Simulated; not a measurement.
**Geometry relaxation of Zn16Se17 (charge −2) (part 4 of 4)**

Zn16Se17 (defect cell, 33 atoms in the cell, total charge −2); DFT PBE, scalar-relativistic, plane waves, PAW, no spin polarisation; cutoff 420 eV, 2×2×2 k-mesh, Gaussian smearing of 0.01 eV. The structure derives from a Materials Project entry. It belongs to a series of runs on one base structure; here: Se interstitial, charge -2, atoms relaxed at the host's cell.

Trajectory as extended XYZ, continued
```
33
Lattice="5.7318 -5.7318 -5.7318 -5.7318 -5.7318 5.7318 -5.7318 5.7318 -5.7318" Properties=species:S:1:pos:R:3:forces:R:3 step=7 energy=-146082.04583
Zn   -2.8435   -0.1179   -2.5834   -0.0294   0.0213   0.0088
Zn   -3.0683   -2.9511    0.0513    0.1238   0.1204   0.0107
Zn   -2.9669   -5.5478    2.7342   -0.0135  -0.0157  -0.0261
Zn   -5.6280    2.9513   -2.9840    0.0254   0.0135   0.0252
Zn   -2.3899    2.7210   -5.9696    0.0183  -0.0174  -0.0452
Zn   -5.6632   -0.1178   -0.3534    0.0453   0.0210  -0.0103
Zn   -5.7772   -2.8371    2.8343    0.0440  -0.0158   0.0324
Zn    2.8864   -5.6467   -2.9142   -0.0001   0.0018   0.0131
Zn   -5.5333   -5.5509   -5.6755    0.0147  -0.0113   0.0289
Zn   -2.7239   -2.8398   -5.7731   -0.0412  -0.0131  -0.0280
Zn   -2.5775   -5.8741   -3.1242   -0.0768  -0.0072  -0.0350
Zn   -0.3772   -3.0097   -2.7016   -0.0189  -0.0110   0.0401
Zn    2.8605   -2.7828   -5.6880   -0.0280   0.0172  -0.0221
Zn    0.0773   -5.6443   -0.0254    0.0004   0.0019  -0.0115
Zn   -5.4329   -2.9505   -2.9937   -0.1230   0.1192  -0.0015
Zn   -0.1972   -0.1443   -5.5394    0.0808  -0.0017   0.0293
Se   -4.2519    1.5440   -1.4683   -0.0032  -0.0143   0.0000
Se   -4.3173   -1.3417    1.4191   -0.0631  -0.0609  -0.0363
Se   -4.2505   -4.1302    4.2621   -0.0023   0.0082   0.0003
Se   -1.4057   -1.4165   -7.2767   -0.0114  -0.0076  -0.0312
Se   -4.1184    4.2714   -4.4425    0.0148  -0.0005  -0.0001
Se   -1.1874   -4.4027   -4.6830   -0.0406   0.0585   0.0543
Se   -1.3635   -7.1461   -1.3923    0.0098  -0.0069   0.0274
Se    1.4814   -4.2240   -1.4706    0.0011  -0.0115   0.0008
Se    4.3531   -4.2076   -4.3172    0.0096  -0.0362  -0.0262
Se   -4.1832   -1.3389   -4.3598    0.0581  -0.0653   0.0299
Se   -5.6625   -3.7299   -0.7638   -0.0397  -0.0562   0.0348
Se   -1.2709   -1.2464   -1.1477   -0.0282   0.0099  -0.0147
Se    1.3520   -1.4597   -4.2297   -0.0187  -0.0033   0.0056
Se   -1.3894   -4.2055    1.3766   -0.0142  -0.0327   0.0199
Se   -7.2302   -1.2442   -1.7931    0.0251   0.0090   0.0120
Se   -1.5827    1.3305   -3.9815    0.0379   0.0531  -0.0603
Se   -2.8501   -3.7236   -2.1806    0.0432  -0.0663  -0.0251
33
Lattice="5.7318 -5.7318 -5.7318 -5.7318 -5.7318 5.7318 -5.7318 5.7318 -5.7318" Properties=species:S:1:pos:R:3:forces:R:3 step=8 energy=-146082.11082
Zn   -2.8168   -0.0429   -2.6117   -0.0707  -0.0110  -0.0489
Zn   -2.9482   -2.8050    0.0840    0.1946  -0.0767  -0.1520
Zn   -2.9774   -5.5457    2.7004    0.0096  -0.0150  -0.0544
Zn   -5.6011    2.9597   -2.9893   -0.0246   0.0154   0.0493
Zn   -2.3125    2.6345   -6.1009   -0.0084  -0.0369   0.0212
Zn   -5.6829   -0.0643   -0.3377    0.0465   0.0324   0.0983
Zn   -5.7640   -2.8360    2.8711    0.0196  -0.0283  -0.0341
Zn    2.8987   -5.6688   -2.9299   -0.0631  -0.0070  -0.0173
Zn   -5.5260   -5.5475   -5.6395   -0.0070  -0.0087   0.0537
Zn   -2.7381   -2.8495   -5.8013   -0.0238   0.0058   0.0040
Zn   -2.6145   -5.9118   -3.1447    0.0043   0.0819   0.0320
Zn   -0.4676   -3.0924   -2.5674    0.0454  -0.0316  -0.0385
Zn    2.8317   -2.7822   -5.6787    0.0121   0.0327  -0.0468
Zn    0.0634   -5.6709   -0.0119    0.0588  -0.0153   0.0165
Zn   -5.5379   -2.8013   -3.0151   -0.2326  -0.1053   0.1333
Zn   -0.1528   -0.1890   -5.5309   -0.0113   0.1020  -0.0426
Se   -4.2562    1.5489   -1.4672    0.0159   0.0352  -0.0144
Se   -4.3531   -1.3509    1.4054   -0.0171   0.0514   0.0664
Se   -4.2523   -4.1568    4.2618   -0.0017   0.0066   0.0025
Se   -1.4067   -1.4325   -7.2835    0.0132  -0.0022  -0.0241
Se   -4.1143    4.2432   -4.4806   -0.0291   0.0149   0.0057
Se   -1.2270   -4.3678   -4.6587    0.0871  -0.1135  -0.0276
Se   -1.3722   -7.1616   -1.3863   -0.0156   0.0072   0.0362
Se    1.4768   -4.2687   -1.4719    0.0114   0.0455   0.0019
Se    4.3285   -4.1971   -4.3294    0.0647  -0.0211   0.0091
Se   -4.1482   -1.3499   -4.3462    0.0403   0.0714  -0.0733
Se   -5.6739   -3.8010   -0.8455    0.0574   0.0805  -0.2086
Se   -1.2997   -1.1922   -1.1455    0.0441  -0.0286  -0.0257
Se    1.3446   -1.4896   -4.1896    0.0341   0.0032  -0.0027
Se   -1.3617   -4.1994    1.3928   -0.0541  -0.0258   0.0157
Se   -7.2101   -1.2008   -1.7938   -0.0489  -0.0393   0.0081
Se   -1.5362    1.3703   -4.0181   -0.0625  -0.0897   0.0384
Se   -2.8245   -3.7946   -2.0949   -0.0889   0.0695   0.2187
33
Lattice="5.7318 -5.7318 -5.7318 -5.7318 -5.7318 5.7318 -5.7318 5.7318 -5.7318" Properties=species:S:1:pos:R:3:forces:R:3 step=9 energy=-146082.19243
Zn   -2.8513   -0.0744   -2.6471   -0.0347  -0.0005  -0.0126
Zn   -2.7681   -2.7298    0.0988    0.1090  -0.0707  -0.0857
Zn   -2.9993   -5.5463    2.6752    0.0236  -0.0065  -0.0454
Zn   -5.6043    2.9687   -2.9461   -0.0327  -0.0025   0.0110
Zn   -2.3000    2.6031   -6.0961    0.0067  -0.0125   0.0112
Zn   -5.6480   -0.0858   -0.2969    0.0200   0.0241   0.0392
Zn   -5.7625   -2.8608    2.8598   -0.0018  -0.0098  -0.0152
Zn    2.8671   -5.6678   -2.9302   -0.0102  -0.0085   0.0026
Zn   -5.5044   -5.5463   -5.6136   -0.0238  -0.0034   0.0444
Zn   -2.7405   -2.8679   -5.7956    0.0016   0.0066  -0.0006
Zn   -2.6246   -5.8927   -3.1088   -0.0008   0.0713   0.0406
Zn   -0.4756   -3.1268   -2.5756    0.0197  -0.0091  -0.0188
Zn    2.8337   -2.7695   -5.7220    0.0257   0.0092  -0.0115
Zn    0.0939   -5.6699   -0.0112    0.0079  -0.0103  -0.0008
Zn   -5.7222   -2.7259   -3.0336   -0.1363  -0.0916   0.0825
Zn   -0.1446   -0.1656   -5.5649   -0.0034   0.0846  -0.0454
Se   -4.2536    1.5296   -1.4686    0.0084   0.0168  -0.0051
Se   -4.3174   -1.3899    1.4041   -0.0646   0.0074  -0.0152
Se   -4.2523   -4.1643    4.2616   -0.0002   0.0109   0.0028
Se   -1.4300   -1.4281   -7.2772    0.0088  -0.0159   0.0166
Se   -4.1232    4.2516   -4.4375   -0.0208   0.0025  -0.0044
Se   -1.2286   -4.3890   -4.6475    0.0631  -0.0583  -0.0320
Se   -1.3458   -7.1596   -1.3931   -0.0086  -0.0093  -0.0108
Se    1.4787   -4.2511   -1.4706    0.0031   0.0010  -0.0007
Se    4.2882   -4.2167   -4.3595    0.0462   0.0129  -0.0035
Se   -4.1826   -1.3886   -4.3449    0.0775   0.0190   0.0127
Se   -5.6872   -3.7856   -0.8948    0.1109   0.0433  -0.1416
Se   -1.2455   -1.1615   -1.2010    0.0259   0.0039   0.0085
Se    1.3516   -1.4810   -4.2325    0.0285  -0.0050   0.0040
Se   -1.3235   -4.2198    1.4239   -0.0375   0.0120   0.0121
Se   -7.2590   -1.1647   -1.7381   -0.0306  -0.0064  -0.0159
Se   -1.5387    1.3458   -4.0272   -0.0479  -0.0425   0.0347
Se   -2.8124   -3.7831   -2.0440   -0.1330   0.0374   0.1425
33
Lattice="5.7318 -5.7318 -5.7318 -5.7318 -5.7318 5.7318 -5.7318 5.7318 -5.7318" Properties=species:S:1:pos:R:3:forces:R:3 step=10 energy=-146082.21099
Zn   -2.8575   -0.0820   -2.6481   -0.0172   0.0089  -0.0188
Zn   -2.7037   -2.7203    0.0963    0.0258   0.0070   0.0276
Zn   -3.0082   -5.5376    2.6585    0.0142  -0.0187  -0.0272
Zn   -5.6064    2.9741   -2.9347   -0.0179   0.0111   0.0037
Zn   -2.2780    2.5868   -6.1217   -0.0439  -0.0200   0.0601
Zn   -5.6422   -0.0884   -0.2936    0.0071   0.0219   0.0317
Zn   -5.7635   -2.8672    2.8520   -0.0039  -0.0130  -0.0158
Zn    2.8485   -5.6805   -2.9373   -0.0085  -0.0099   0.0005
Zn   -5.4953   -5.5371   -5.5968   -0.0137  -0.0173   0.0265
Zn   -2.7397   -2.8711   -5.7891    0.0041  -0.0031   0.0055
Zn   -2.6234   -5.8806   -3.0928   -0.0151   0.0204   0.0011
Zn   -0.4946   -3.1436   -2.5519    0.0614  -0.0154  -0.0607
Zn    2.8355   -2.7615   -5.7343    0.0143   0.0179  -0.0037
Zn    0.1124   -5.6821   -0.0033    0.0069  -0.0094   0.0006
Zn   -5.7910   -2.7188   -3.0317   -0.0387  -0.0010  -0.0395
Zn   -0.1465   -0.1515   -5.5802    0.0127   0.0270  -0.0016
Se   -4.2525    1.5284   -1.4691    0.0052   0.0086  -0.0028
Se   -4.3143   -1.4075    1.3889   -0.0071  -0.0189  -0.0266
Se   -4.2519   -4.1617    4.2618    0.0002   0.0108   0.0021
Se   -1.4387   -1.4266   -7.2736    0.0056  -0.0092   0.0054
Se   -4.1261    4.2594   -4.4220   -0.0037   0.0158   0.0111
Se   -1.2252   -4.3936   -4.6412    0.0504  -0.0349  -0.0129
Se   -1.3352   -7.1584   -1.3969   -0.0053  -0.0052  -0.0021
Se    1.4795   -4.2541   -1.4703    0.0017   0.0063   0.0001
Se    4.2701   -4.2234   -4.3675    0.0296   0.0025  -0.0086
Se   -4.1864   -1.4066   -4.3290    0.0128  -0.0151   0.0301
Se   -5.6734   -3.7757   -0.9084    0.0794   0.0050  -0.0643
Se   -1.2247   -1.1486   -1.2095    0.0200   0.0189   0.0084
Se    1.3544   -1.4733   -4.2479    0.0074   0.0124  -0.0137
Se   -1.3070   -4.2256    1.4310   -0.0236   0.0013   0.0136
Se   -7.2782   -1.1506   -1.7298   -0.0228   0.0158  -0.0113
Se   -1.5439    1.3401   -4.0326   -0.0421  -0.0255   0.0139
Se   -2.8250   -3.7748   -2.0296   -0.0950   0.0047   0.0679
33
Lattice="5.7318 -5.7318 -5.7318 -5.7318 -5.7318 5.7318 -5.7318 5.7318 -5.7318" Properties=species:S:1:pos:R:3:forces:R:3 step=11 energy=-146082.21810
Zn   -2.8728   -0.1044   -2.6466   -0.0041   0.0080   0.0066
Zn   -2.6218   -2.6887    0.1094    0.0190  -0.0227  -0.0083
Zn   -3.0146   -5.5321    2.6457   -0.0087   0.0114   0.0059
Zn   -5.6191    2.9813   -2.9121   -0.0011  -0.0080  -0.0041
Zn   -2.2839    2.5740   -6.0876   -0.0104   0.0099  -0.0429
Zn   -5.6309   -0.1007   -0.2917    0.0093  -0.0005  -0.0112
Zn   -5.7740   -2.8873    2.8324    0.0130   0.0133   0.0099
Zn    2.8268   -5.6960   -2.9391    0.0146   0.0049   0.0023
Zn   -5.4858   -5.5329   -5.5852    0.0091   0.0121  -0.0077
Zn   -2.7270   -2.8869   -5.7739   -0.0123   0.0076  -0.0027
Zn   -2.6447   -5.8554   -3.0655    0.0082   0.0043   0.0195
Zn   -0.4871   -3.1574   -2.5812    0.0074   0.0044   0.0442
Zn    2.8495   -2.7491   -5.7600    0.0018  -0.0091   0.0030
Zn    0.1373   -5.6963    0.0008   -0.0180   0.0092  -0.0049
Zn   -5.8830   -2.6889   -3.0503   -0.0148  -0.0187   0.0166
Zn   -0.1265   -0.1223   -5.6027   -0.0044   0.0000  -0.0215
Se   -4.2504    1.5242   -1.4700   -0.0018  -0.0040   0.0019
Se   -4.3022   -1.4346    1.3709   -0.0159   0.0103   0.0152
Se   -4.2508   -4.1516    4.2618   -0.0008  -0.0129   0.0007
Se   -1.4460   -1.4223   -7.2577   -0.0064   0.0000  -0.0042
Se   -4.1362    4.2717   -4.3907    0.0078  -0.0097  -0.0094
Se   -1.2140   -4.4179   -4.6283   -0.0222   0.0146  -0.0393
Se   -1.3219   -7.1536   -1.4131    0.0064  -0.0043   0.0017
Se    1.4818   -4.2526   -1.4693   -0.0063  -0.0069  -0.0020
Se    4.2501   -4.2379   -4.3857   -0.0059   0.0092   0.0183
Se   -4.1994   -1.4357   -4.3101    0.0133   0.0067  -0.0159
Se   -5.6731   -3.7502   -0.9326   -0.0031  -0.0170   0.0004
Se   -1.1804   -1.1385   -1.2405   -0.0255  -0.0036   0.0254
Se    1.3676   -1.4592   -4.2809   -0.0107  -0.0100   0.0112
Se   -1.2883   -4.2372    1.4446    0.0044   0.0103  -0.0200
Se   -7.3219   -1.1380   -1.6982    0.0301  -0.0014  -0.0246
Se   -1.5566    1.3129   -4.0402    0.0163   0.0106   0.0379
Se   -2.8329   -3.7500   -2.0072    0.0118  -0.0179  -0.0018
33
Lattice="5.7318 -5.7318 -5.7318 -5.7318 -5.7318 5.7318 -5.7318 5.7318 -5.7318" Properties=species:S:1:pos:R:3:forces:R:3 step=12 energy=-146082.22095
Zn   -2.8682   -0.0929   -2.6477    0.0043   0.0008  -0.0007
Zn   -2.6377   -2.6991    0.1116   -0.0040   0.0068   0.0062
Zn   -3.0165   -5.5358    2.6452    0.0038  -0.0041   0.0026
Zn   -5.6151    2.9809   -2.9186    0.0010   0.0023  -0.0002
Zn   -2.2791    2.5744   -6.1085    0.0027   0.0021   0.0053
Zn   -5.6333   -0.0934   -0.2918   -0.0050   0.0016   0.0011
Zn   -5.7651   -2.8795    2.8413   -0.0035  -0.0026  -0.0026
Zn    2.8328   -5.6936   -2.9399   -0.0022  -0.0005  -0.0010
Zn   -5.4866   -5.5347   -5.5836   -0.0030  -0.0052  -0.0001
Zn   -2.7369   -2.8798   -5.7800    0.0029  -0.0012   0.0011
Zn   -2.6337   -5.8609   -3.0708   -0.0034  -0.0047  -0.0026
Zn   -0.4885   -3.1547   -2.5656   -0.0042   0.0019  -0.0035
Zn    2.8442   -2.7511   -5.7523    0.0002   0.0003   0.0012
Zn    0.1273   -5.6929    0.0014    0.0037  -0.0026   0.0012
Zn   -5.8635   -2.6993   -3.0508    0.0026   0.0070  -0.0075
Zn   -0.1362   -0.1296   -5.5999    0.0003  -0.0033   0.0023
Se   -4.2510    1.5278   -1.4697   -0.0006   0.0010  -0.0008
Se   -4.3086   -1.4278    1.3747    0.0069   0.0014  -0.0015
Se   -4.2512   -4.1596    4.2625    0.0002   0.0020  -0.0008
Se   -1.4472   -1.4247   -7.2643   -0.0010  -0.0029  -0.0010
Se   -4.1296    4.2686   -4.3975   -0.0018   0.0023  -0.0031
Se   -1.2204   -4.4060   -4.6356    0.0056  -0.0034   0.0053
Se   -1.3236   -7.1568   -1.4061    0.0010  -0.0012   0.0010
Se    1.4803   -4.2562   -1.4693    0.0026   0.0008   0.0001
Se    4.2522   -4.2344   -4.3817    0.0016   0.0005  -0.0010
Se   -4.1934   -1.4274   -4.3140   -0.0070   0.0017   0.0017
Se   -5.6695   -3.7626   -0.9350   -0.0051   0.0031   0.0065
Se   -1.1977   -1.1387   -1.2250    0.0021  -0.0024  -0.0042
Se    1.3583   -1.4644   -4.2726    0.0018   0.0030   0.0029
Se   -1.2918   -4.2348    1.4436   -0.0013   0.0001   0.0013
Se   -7.3040   -1.1393   -1.7140   -0.0015  -0.0055   0.0037
Se   -1.5497    1.3263   -4.0359   -0.0034  -0.0025  -0.0066
Se   -2.8291   -3.7616   -2.0047    0.0037   0.0036  -0.0065
```

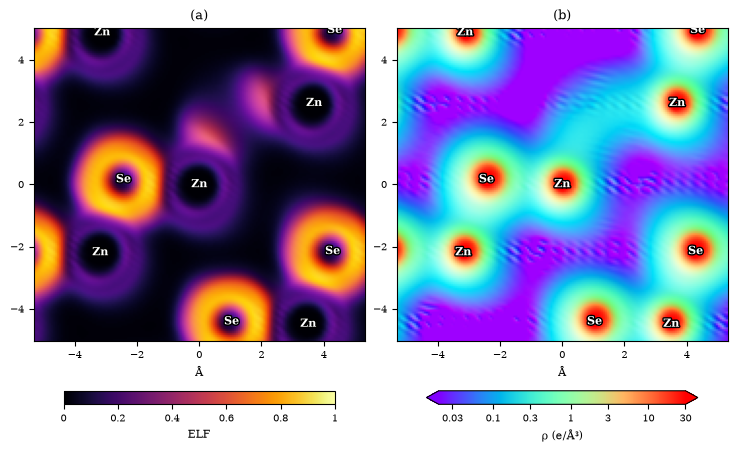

(a) electron localisation function; (b) valence charge density (pseudo) on the (11̄0) plane of the calculation cell. Atoms in the plane: Zn and Se. Zn–Se (2.44 Å): ρ is about 0.48 e/Å³ halfway; the ELF is about 0.60 at the midpoint. The density dies away to nearly zero in the voids. The plotted fields are those of the smooth pseudo-waves, so they aren't physical inside the PAW spheres.

Key numbers

| quantity | value |
| --- | --- |
| outcome | converged |
| electrons treated | 466 |
| free energy | −146082.2209 eV |
| Fermi energy | 8.480 eV |
| gap on the k-point mesh | 1.51 eV |
| final volume | 753.22 Å³ |
| largest force (length of the vector) at the end | 0.011 eV/Å |
| hardware | 4 threads of Intel Xeon @ 2.50GHz (Skylake/Cascade Lake), 189 GiB of memory available, shared host |
| wall time | 15 min (CPU time 57 min) |
| peak memory | 3.9 GiB |

Notes

The cell is charged and computed with a neutralising background, so its energy and pressure depend on the cell and aren't those of a real crystal.
